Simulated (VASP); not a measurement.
# Two runs on NiSb

System: NiSb (P6₃/mmc, 4 atoms in the cell).
Method of run A: Kohn-Sham DFT of a periodic cell, PBEsol, VASP PAW PBE potentials, recommended, spin-polarised (VASP 6.6.1).

The structure derives from a Materials Project entry. 

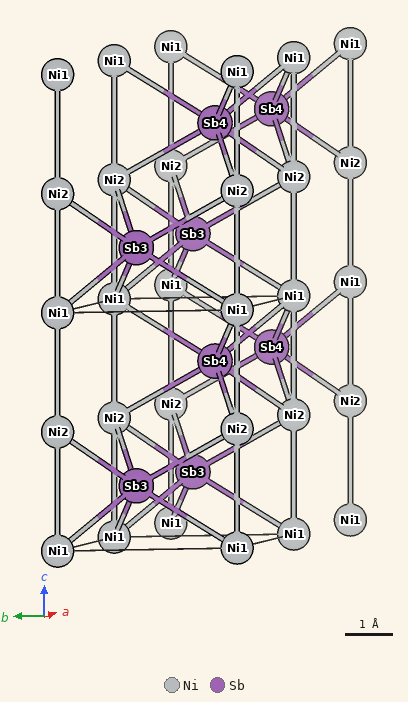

Figure 1. The structure as given in the input (ball-and-stick view of the cell of the calculation, repeated 2 × 1 × 2, seen at an oblique angle; atoms are numbered from 1 in the order of the input). An atom can appear more than once, as a periodic image.

**INCAR, run A**
```
SYSTEM = NiSb
PREC = Accurate
ENCUT = 600
EDIFF = 1E-7
ISMEAR = 0
SIGMA = 0.1
LREAL = .FALSE.
LASPH = .TRUE.
NELM = 150
ALGO = Normal
ISIF = 3
LWAVE = .FALSE.
LCHARG = .FALSE.
ISPIN = 2
MAGMOM = 1 1 0 0
LORBIT = 11
LMAXMIX = 4
GGA = PS
IBRION = 2
NSW = 90
EDIFFG = -0.005
```

**KPOINTS, run A**
```
regular mesh
0
G
  12 12 8
  0 0 0
```

**POSCAR, run A**
```
NiSb
1.0
    3.9296697700      0.0000000000      0.0000000000
   -1.9648348800      3.4031938500      0.0000000000
    0.0000000000      0.0000000000      5.1161871700
Ni Sb
2 2
Direct
    0.0000000000      0.0000000000      0.0000000000
    0.0000000000      0.0000000000      0.5000000000
    0.3333333300      0.6666666700      0.2500000000
    0.6666666700      0.3333333300      0.7500000000
```

Command:
```bash
cat potpaw_PBE.64/Ni/POTCAR potpaw_PBE.64/Sb/POTCAR > POTCAR
mpirun -np 1 vasp_std > vasp.out
```

Hardware: 1 thread of Intel Xeon @ 2.90GHz (Ice Lake), 64 GiB of memory available, shared host.

**OSZICAR and lines of OUTCAR (run A)**
```
N       E                     dE             d eps       ncg     rms          rms(c)
DAV:   1     0.179275935251E+03    0.17928E+03   -0.13720E+04  7600   0.173E+03
DAV:   2    -0.140058024514E+02   -0.19328E+03   -0.18671E+03  7704   0.328E+02
DAV:   3    -0.240033906288E+02   -0.99976E+01   -0.96238E+01  8824   0.916E+01
DAV:   4    -0.242709924895E+02   -0.26760E+00   -0.26621E+00  8616   0.138E+01
DAV:   5    -0.242794643393E+02   -0.84718E-02   -0.84683E-02  9436   0.262E+00    0.152E+01
DAV:   6    -0.276910161261E+02   -0.34116E+01   -0.38538E+01  8408   0.117E+02    0.194E+01
DAV:   7    -0.226864282067E+02    0.50046E+01   -0.14717E+01  8428   0.813E+01    0.398E+00
[...]
DAV:   7    -0.226858827107E+02   -0.48321E-08   -0.87949E-08  3912   0.415E-03
   4 F= -.22685883E+02 E0= -.22681860E+02  d E =-.141273E-03  mag=     0.0000
       N       E                     dE             d eps       ncg     rms          rms(c)
DAV:   1    -0.226860258020E+02   -0.14310E-03   -0.34562E-03  8272   0.467E-01    0.759E-02
DAV:   2    -0.226859789938E+02    0.46808E-04   -0.35041E-04  8968   0.357E-01    0.663E-02
DAV:   3    -0.226859356958E+02    0.43298E-04   -0.24678E-04  8384   0.310E-01    0.368E-02
DAV:   4    -0.226859125925E+02    0.23103E-04   -0.39924E-05 10448   0.986E-02    0.582E-03
DAV:   5    -0.226859127974E+02   -0.20491E-06   -0.72129E-06  8544   0.391E-02    0.351E-03
DAV:   6    -0.226859126976E+02    0.99813E-07   -0.45283E-07  7484   0.109E-02
   5 F= -.22685913E+02 E0= -.22681855E+02  d E =-.171260E-03  mag=    -0.0000
[... from OUTCAR:]
  free energy    TOTEN  =       -22.68591270 eV
  energy without entropy =      -22.67779709  energy(sigma->0) =      -22.68185489
 E-fermi :  10.1522     XC(G=0): -11.7403     alpha+bet :-15.9503
  free  energy   TOTEN  =       -22.6859126976 eV
  energy  without entropy=      -22.6777970859  energy(sigma->0) =      -22.68185489
```

For run B the input was changed thus:
```diff
-ENCUT = 600
+ENCUT = 580
```

Predict how the results change.

The free energy of run B is 0.01 meV per atom lower, which measures how much it depends on this numerical setting. The number of SCF iterations is the same.

**OSZICAR and lines of OUTCAR (run B)**
```
N       E                     dE             d eps       ncg     rms          rms(c)
DAV:   1     0.177440523109E+03    0.17744E+03   -0.13409E+04  7600   0.169E+03
DAV:   2    -0.142300426296E+02   -0.19167E+03   -0.18535E+03  7684   0.323E+02
DAV:   3    -0.240146630770E+02   -0.97846E+01   -0.94262E+01  8844   0.902E+01
DAV:   4    -0.242713211116E+02   -0.25666E+00   -0.25548E+00  8484   0.135E+01
DAV:   5    -0.242794040459E+02   -0.80829E-02   -0.80805E-02  9420   0.257E+00    0.152E+01
DAV:   6    -0.276922844606E+02   -0.34129E+01   -0.38565E+01  8396   0.116E+02    0.194E+01
DAV:   7    -0.226865601882E+02    0.50057E+01   -0.14725E+01  8440   0.811E+01    0.397E+00
[...]
DAV:   7    -0.226859233155E+02   -0.29318E-08   -0.87677E-08  3936   0.414E-03
   4 F= -.22685923E+02 E0= -.22681901E+02  d E =-.140760E-03  mag=     0.0000
       N       E                     dE             d eps       ncg     rms          rms(c)
DAV:   1    -0.226860668999E+02   -0.14359E-03   -0.34701E-03  8272   0.468E-01    0.760E-02
DAV:   2    -0.226860198508E+02    0.47049E-04   -0.35122E-04  8968   0.357E-01    0.664E-02
DAV:   3    -0.226859764628E+02    0.43388E-04   -0.24761E-04  8384   0.311E-01    0.369E-02
DAV:   4    -0.226859532489E+02    0.23214E-04   -0.40091E-05 10432   0.988E-02    0.583E-03
DAV:   5    -0.226859534553E+02   -0.20640E-06   -0.72506E-06  8544   0.391E-02    0.352E-03
DAV:   6    -0.226859533554E+02    0.99933E-07   -0.45436E-07  7480   0.109E-02
   5 F= -.22685953E+02 E0= -.22681895E+02  d E =-.170800E-03  mag=    -0.0000
[... from OUTCAR:]
  free energy    TOTEN  =       -22.68595336 eV
  energy without entropy =      -22.67783761  energy(sigma->0) =      -22.68189548
 E-fermi :  10.1518     XC(G=0): -11.7401     alpha+bet :-15.9498
  free  energy   TOTEN  =       -22.6859533554 eV
  energy  without entropy=      -22.6778376067  energy(sigma->0) =      -22.68189548
```

**The two runs side by side**

| quantity | run A | run B |
| --- | --- | --- |
| outcome | converged | converged |
| free energy per atom (eV) | −5.6715 | −5.6715 |
| energy per atom, smearing taken to zero (eV) | −5.6705 | −5.6705 |
| gap on the mesh (eV) | 0.00 | 0.00 |
| net moment of the cell (μB) | 0.00 | 0.00 |
| pressure (GPa) | −0.01 | −0.01 |
| largest force (eV/Å) | 0.000 | 0.000 |
| SCF iterations | 51 | 51 |
| irreducible k-points | 95 | 95 |

Run times: of two timed runs behind this (PBEsol cell relaxation; inputs of 4 atoms), the shorter needed 11 min of wall time and the longer 12 min, on one MPI rank of Intel Xeon Platinum 8375C (Ice Lake). The machines were shared with other jobs, which can slow a run.
